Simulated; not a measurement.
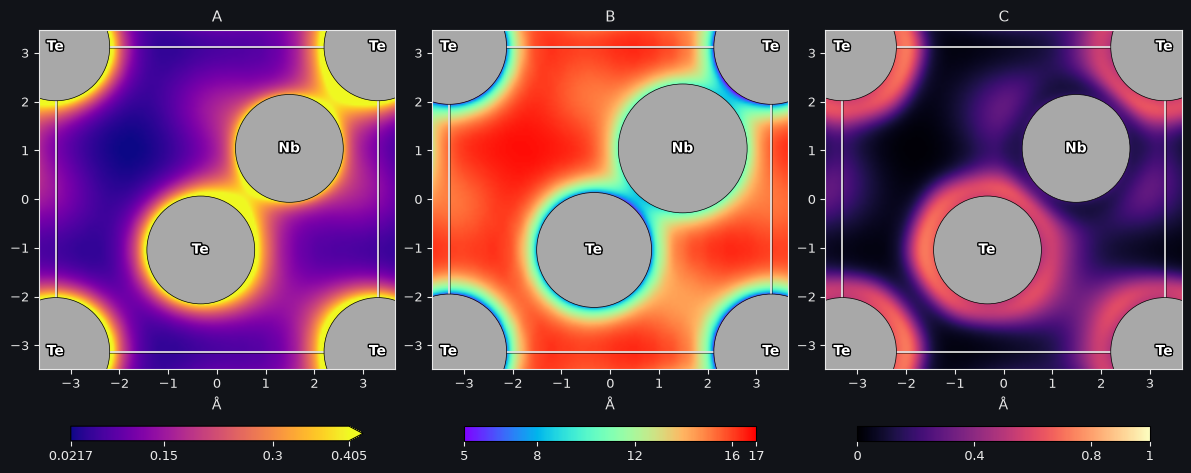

NbTe₂: 3 fields on the (110) plane of the conventional cell, with unlabelled colour scales. Grey discs cover the atomic cores.

Space group P-3m1; a cell that goes back to a database of computed crystals (as listed there, or changed since), not necessarily the ambient phase.

Computed with an electronic-structure code, Kohn-Sham DFT of a periodic cell, LDA, built-in PAW.

```
CELL_PARAMETERS angstrom
3.60929 0.00000 0.00000
-1.80465 3.12574 0.00000
0.00000 0.00000 6.61057
ATOMIC_POSITIONS crystal
Te 0.33333 0.66667 0.27495
Te 0.66667 0.33333 0.72505
Nb 0.00000 0.00000 0.00000
```

### The panels show electron localisation function, electrostatic potential energy of an electron and valence pseudo-density in some order. Assign them.

Panel A: valence pseudo-density. Panel B: electrostatic potential energy of an electron (low next to the atoms, rising into the space between them). Panel C: electron localisation function. From the grid: Nb–Te (2.77 Å): the density is about 0.4 e/Å³ at the midpoint; the ELF is about 0.45 at the midpoint.

The LDA cell relaxation behind this (3 atoms in its input) took 15 s on 2 threads of Intel Xeon 6975P-C (Granite Rapids), with a peak memory of 0.45 GiB. The host was shared, so the time is rough. The program was a development build.
